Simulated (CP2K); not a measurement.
# Ba2N (R-3m) in CP2K: equation of state

How stiff is Ba2N in PBE, and what volume does it want? The cell is scaled to several volumes.

Everything below comes from runs of CP2K 2026.2. Logs are shortened: lines on timing, memory, paths and dates and some standing lists are left out, and cuts for length are marked.

### Step 1. The crystal as given

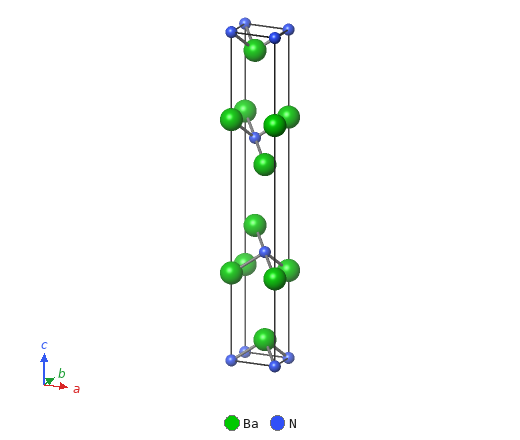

The structure, seen slightly off an axis (barium green, nitrogen blue).

### Step 2. Single point, PBE, 35.03 Å³/atom

Input file ba2n_eos.inp:

```
&GLOBAL
  PROJECT ba2n_eos
  RUN_TYPE ENERGY_FORCE
  PRINT_LEVEL LOW
&END GLOBAL
&FORCE_EVAL
  METHOD QS
  STRESS_TENSOR ANALYTICAL
  &DFT
    BASIS_SET_FILE_NAME BASIS_MOLOPT_UZH
    POTENTIAL_FILE_NAME POTENTIAL_UZH
    &MGRID
      CUTOFF 450
      REL_CUTOFF 60
      NGRIDS 5
    &END MGRID
    &QS
      METHOD GPW
      EPS_DEFAULT 1.0E-10
    &END QS
    &KPOINTS
      SCHEME MONKHORST-PACK 8 8 8
      GAMMA_CENTERED T
      SYMMETRY T
      SYMMETRY_BACKEND SPGLIB
    &END KPOINTS
    &SCF
      SCF_GUESS ATOMIC
      EPS_SCF 1.0E-6
      MAX_SCF 100
      ADDED_MOS 12
      CHOLESKY OFF
      EPS_EIGVAL 1.0E-7
      &DIAGONALIZATION ON
        ALGORITHM STANDARD
      &END DIAGONALIZATION
      &MIXING ON
        METHOD BROYDEN_MIXING
        ALPHA 0.4
        BETA 1.5
        NBUFFER 8
      &END MIXING
      &SMEAR ON
        METHOD FERMI_DIRAC
        ELECTRONIC_TEMPERATURE [K] 580.226
      &END SMEAR
    &END SCF
    &XC
      &XC_FUNCTIONAL
        &GGA_X_PBE
        &END GGA_X_PBE
        &GGA_C_PBE
        &END GGA_C_PBE
      &END XC_FUNCTIONAL
    &END XC
    &PRINT
      &KPOINTS ON
      &END KPOINTS
      &MULLIKEN ON
      &END MULLIKEN
      &MO ON
        ENERGIES T
        OCCUPATION_NUMBERS T
        &EACH
          QS_SCF 0
        &END EACH
        ADD_LAST NUMERIC
      &END MO
    &END PRINT
  &END DFT
  &SUBSYS
    &CELL
      A 7.8285740720 0.0000000000 0.0000000000
      B 6.7918053801 3.8933214200 0.0000000000
      C 6.7918053800 1.8086179947 3.4477315193
      PERIODIC XYZ
    &END CELL
    &COORD
      SCALED
      Ba  0.7335300000 0.7335300000 0.7335300000
      Ba  0.2664700000 0.2664700000 0.2664700000
      N   0.0000000000 0.0000000000 0.0000000000
    &END COORD
    &KIND Ba
      BASIS_SET TZVP-MOLOPT-PBE-GTH-q10
      POTENTIAL GTH-PBE-q10
    &END KIND
    &KIND N
      BASIS_SET TZVP-MOLOPT-PBE-GTH-q5
      POTENTIAL GTH-PBE-q5
    &END KIND
    &PRINT
      &ATOMIC_COORDINATES ON
      &END ATOMIC_COORDINATES
      &CELL ON
      &END CELL
      &SYMMETRY ON
      &END SYMMETRY
    &END PRINT
  &END SUBSYS
  &PRINT
    &FORCES ON
    &END FORCES
    &STRESS_TENSOR ON
    &END STRESS_TENSOR
  &END PRINT
&END FORCE_EVAL
```

Potentials or basis: POTENTIAL_UZH Ba GTH-PBE-q10, N GTH-PBE-q5; TZVP-MOLOPT-PBE-GTH basis.

The run is started by

```sh
$ OMP_NUM_THREADS=1 cp2k.psmp -i ba2n_eos.inp -o ba2n_eos.out
```

ba2n_eos.out:

```text

 CP2K| version string:                                       CP2K version 2026.2
 CP2K| Input file name                                              ba2n_eos.inp

 GLOBAL| Force Environment number                                              1
 GLOBAL| Basis set file name                                    BASIS_MOLOPT_UZH
 GLOBAL| Potential file name                                       POTENTIAL_UZH
 GLOBAL| MM Potential file name                                     MM_POTENTIAL
 GLOBAL| Coordinate file name                                      __STD_INPUT__
 GLOBAL| Method name                                                        CP2K
 GLOBAL| Project name                                                   ba2n_eos
 GLOBAL| Run type                                                   ENERGY_FORCE
 GLOBAL| FFT library                                                       FFTW3
[... 6 lines left out ...]
 GLOBAL| Total number of message passing processes                             1
 GLOBAL| Number of threads for this process                                    1
 GLOBAL| CPU model name                                            AMD EPYC 9R14

 CELL| Volume [angstrom^3]:                                           105.083944
 CELL| Vector a [angstrom]:       7.829     0.000     0.000   |a| =     7.828574
 CELL| Vector b [angstrom]:       6.792     3.893     0.000   |b| =     7.828574
 CELL| Vector c [angstrom]:       6.792     1.809     3.448   |c| =     7.828574
 CELL| Angle (b,c), alpha [degree]:                                    29.822977
 CELL| Angle (a,c), beta  [degree]:                                    29.822977
 CELL| Angle (a,b), gamma [degree]:                                    29.822977
 CELL| Numerically orthorhombic:                                              NO
 CELL| Periodicity                                                           XYZ

 CELL_REF| Volume [angstrom^3]:                                       105.083944
 CELL_REF| Vector a [angstrom     7.829     0.000     0.000   |a| =     7.828574
 CELL_REF| Vector b [angstrom     6.792     3.893     0.000   |b| =     7.828574
 CELL_REF| Vector c [angstrom     6.792     1.809     3.448   |c| =     7.828574
 CELL_REF| Angle (b,c), alpha [degree]:                                29.822977
 CELL_REF| Angle (a,c), beta  [degree]:                                29.822977
 CELL_REF| Angle (a,b), gamma [degree]:                                29.822977
 CELL_REF| Numerically orthorhombic:                                          NO
 CELL_REF| Periodicity                                                       XYZ
[... 10 lines left out ...]

  Total number of            - Atomic kinds:                                   2
                             - Atoms:                                          3
                             - Shell sets:                                     3
                             - Shells:                                        25
                             - Primitive Cartesian functions:                 17
                             - Cartesian basis functions:                     82
                             - Spherical basis functions:                     71

  Maximum angular momentum of- Orbital basis functions:                        3
                             - Local part of the GTH pseudopotential:          2
                             - Non-local part of the GTH pseudopotential:      3

 MODULE QUICKSTEP: ATOMIC COORDINATES IN ANGSTROM

   Atom Kind Element         X             Y             Z       Z(eff)     Mass
      1    1 Ba   56     15.706480      4.182544      2.529015  10.0000 137.3270
      2    1 Ba   56      5.705705      1.519396      0.918717  10.0000 137.3270
      3    2 N     7      0.000000      0.000000      0.000000   5.0000  14.0067

 Crystal Symmetry Information
       International Symbol:                                                R-3m
       Point Group Symbol:                                                   -3m
       Schoenflies Symbol:                                                 D3d^5
       Number of Symmetry Operations:                                         12

 SCF PARAMETERS         Density guess:                                    ATOMIC
                        --------------------------------------------------------
                        max_scf:                                             100
[... 7 lines left out ...]
                        --------------------------------------------------------
                        level_shift [a.u.]:                             0.000000
                        added MOs                                        12    0
                        --------------------------------------------------------
                        Mixing method:                            BROYDEN_MIXING
[... 11 lines left out ...]
 *******************************************************************************
 BRILLOUIN| K-point scheme                                        Monkhorst-Pack
 BRILLOUIN| K-Point grid                                             8    8    8
 BRILLOUIN| Gamma-centered k-point mesh                                     ON
 BRILLOUIN| K-point symmetry accuracy                               0.100000E-05
 BRILLOUIN| K-Point point group symmetrization                                ON
 BRILLOUIN| Symmetry backend                                             SPGLIB
 BRILLOUIN| Symmetry reduction method                                    SPGLIB
 BRILLOUIN| Wavefunction type                                            COMPLEX
 BRILLOUIN| List of Kpoints [2 Pi/Bohr]                                       65
 BRILLOUIN| Number           Weight            X              Y              Z
 BRILLOUIN|     1           0.00391       -0.37500       -0.37500       -0.37500
 BRILLOUIN|     2           0.01172       -0.37500       -0.37500       -0.25000
 BRILLOUIN|     3           0.01172       -0.37500       -0.37500       -0.12500
 BRILLOUIN|     4           0.01172       -0.37500       -0.37500        0.00000
 BRILLOUIN|     5           0.01172       -0.37500       -0.37500        0.12500
 BRILLOUIN|     6           0.01172       -0.37500       -0.37500        0.25000
[... 32 lines left out ...]
 BRILLOUIN|    39           0.01172       -0.25000       -0.25000        0.50000
 BRILLOUIN|    40           0.01172       -0.25000       -0.12500       -0.12500
 [... further k-points ...]
 *******************************************************************************

 Extrapolation method: initial_guess

 Number of electrons:                                                         25
 Number of occupied orbitals:                                                 13
 Number of molecular orbitals:                                                25

 Number of orbital functions:                                                 71
 Number of independent orbital functions:                                     71

 SCF WAVEFUNCTION OPTIMIZATION

  Step     Update method      Time    Convergence         Total energy    Change
  ------------------------------------------------------------------------------
     1 NoMix/Diag. 0.40E+00    9.1     1.09319747       -61.3391126712 -6.13E+01
     2 Broy./Diag. 0.40E+00   12.3     0.27601271       -58.9019840621  2.44E+00
     3 Broy./Diag. 0.40E+00   12.3     0.24381981       -60.3735375732 -1.47E+00
     4 Broy./Diag. 0.40E+00   12.3     0.05603181       -60.6800496136 -3.07E-01
     5 Broy./Diag. 0.40E+00   12.2     0.19192338       -60.3399334996  3.40E-01
     6 Broy./Diag. 0.40E+00   12.3     0.10417212       -60.9851141820 -6.45E-01
     7 Broy./Diag. 0.40E+00   12.2     0.03910303       -60.7368517876  2.48E-01
     8 Broy./Diag. 0.40E+00   12.6     0.00743117       -60.8866817684 -1.50E-01
     9 Broy./Diag. 0.40E+00   12.7     0.00428549       -60.8800820107  6.60E-03
    10 Broy./Diag. 0.40E+00   12.5     0.00173115       -60.8758960732  4.19E-03
    11 Broy./Diag. 0.40E+00   12.7     0.00046360       -60.8711573989  4.74E-03
    12 Broy./Diag. 0.40E+00   12.7     0.00017679       -60.8721088692 -9.51E-04
    13 Broy./Diag. 0.40E+00   12.7     0.00007844       -60.8726734490 -5.65E-04
    14 Broy./Diag. 0.40E+00   12.8     0.00003988       -60.8726260980  4.74E-05
    15 Broy./Diag. 0.40E+00   13.1     0.00002421       -60.8725115984  1.14E-04
    16 Broy./Diag. 0.40E+00   13.1     0.00000816       -60.8724586369  5.30E-05
    17 Broy./Diag. 0.40E+00   12.6     0.00000532       -60.8724353536  2.33E-05
    18 Broy./Diag. 0.40E+00   12.7     0.00000222       -60.8724380411 -2.69E-06
    19 Broy./Diag. 0.40E+00   12.5     0.00000222       -60.8724463947 -8.35E-06
    20 Broy./Diag. 0.40E+00   12.5     0.00000063       -60.8724454338  9.61E-07

  *** SCF run converged in    20 steps ***

  Electronic density on regular grids:        -24.9999999996        0.0000000004
  Core density on regular grids:               24.9999999971       -0.0000000029
  Total charge density on r-space grids:       -0.0000000026
  Total charge density g-space grids:          -0.0000000026

  Overlap energy of the core charge distribution:               0.00000000000000
  Self energy of the core charge distribution:               -129.25299977091495
  Core Hamiltonian energy:                                     27.53858746310281
  Hartree energy:                                              50.84449860642498
  Exchange-correlation energy:                                -10.00185196357350
  Electronic entropic energy:                                  -0.00067977045431
  Fermi energy:                                                 0.23775435583344

  Total energy:                                               -60.87244543377135
  Total energy (extrapolated to T->0):                        -60.87210554854420

 MO| EIGENVALUES AND OCCUPATION NUMBERS FOR K POINT 1
 MO|
 MO|  Index      Eigenvalue [a.u.]        Eigenvalue [eV]             Occupation
 MO|      1              -0.800273             -21.776536               2.000000
 MO|      2              -0.794688             -21.624561               2.000000
 MO|      3              -0.298933              -8.134389               2.000000
 MO|      4              -0.244051              -6.640967               2.000000
 MO|      5              -0.243047              -6.613656               2.000000
 MO|      6              -0.243047              -6.613656               2.000000
[... 17 lines left out ...]
 MO|     24               0.472304              12.852049               0.000000
 MO|     25               0.505409              13.752868               0.000000
 MO| Sum:                                                              26.000004
[... 381 lines left out ...]
 MO|      5              -0.258944              -7.046231               2.000000
 MO|      6              -0.251061              -6.831730               2.000000
[... 17 lines left out ...]
 MO|     24               0.490996              13.360677               0.000000
 MO|     25               0.535115              14.561214               0.000000
 MO| Sum:                                                              25.850391
 MO| E(Fermi):            0.237754 a.u.          6.469625 eV

 [... the levels of further k-points ...]

 !-----------------------------------------------------------------------------!
                     Mulliken Population Analysis

 #  Atom  Element  Kind  Atomic population                           Net charge
       1     Ba       1          9.358640                              0.641360
       2     Ba       1          9.358641                              0.641359
       3     N        2          6.282719                             -1.282719
 # Total charge                             25.000000                  0.000000

 !-----------------------------------------------------------------------------!

 ENERGY| Total FORCE_EVAL ( QS ) energy [hartree]            -60.872445202061421

 FORCES| Atomic forces [hartree/bohr]
 FORCES|   Atom     x               y               z               |f|
 FORCES|      1  2.43475341E-04  6.48368475E-05  3.92047362E-05   2.54992293E-04
 FORCES|      2 -2.43476371E-04 -6.48371971E-05 -3.92048560E-05   2.54993384E-04
 FORCES|      3  1.02947195E-09  3.49491824E-10  1.19635754E-10   1.09374117E-09
 FORCES| Sum    -4.93422095E-13 -1.64174160E-13 -1.03025554E-13
 FORCES| Total atomic force                                       5.30125253E-13

 STRESS| Analytical stress tensor [bar]
 STRESS|                        x                   y                   z
 STRESS|      x        7.32059859903E+03   5.50182049154E+02   3.32682373327E+02
 STRESS|      y        5.50182049154E+02   5.40102353957E+03   8.85874107893E+01
 STRESS|      z        3.32682373327E+02   8.85874107893E+01   5.30805639803E+03
 STRESS| 1/3 Trace                                             6.00989284554E+03
 STRESS| Determinant                                           2.07644241061E+11

 STRESS| Eigenvectors and eigenvalues of the analytical stress tensor [bar]
 STRESS|                        1                   2                   3
 STRESS| Eigenvalues   5.25448815336E+03   5.25451474750E+03   7.52067563577E+03
 STRESS|      x          -0.178212469073     -0.237758122164      0.954835792800
 STRESS|      y           0.076026471633      0.964141716761      0.254265069588
 STRESS|      z           0.981050605972     -0.117906002166      0.153746164750
```

Wall time 4.6 min (1 thread of AMD EPYC 9R14 (Zen 4), shared host); peak memory 1 GiB.

Results:

- Free energy: -1656.4235 eV
- Pressure: 0.6 GPa
- Largest force: 0.013 eV/Å
- Band gap on the k mesh: none (metal or under the smearing width)
- Mulliken charges: Ba +0.64; N -1.28 e

Caveat: Mulliken charges move with the basis; the basis of atomic orbitals isn't converged, which shifts pressures, moduli and gaps.

[end of part 1 of 2]
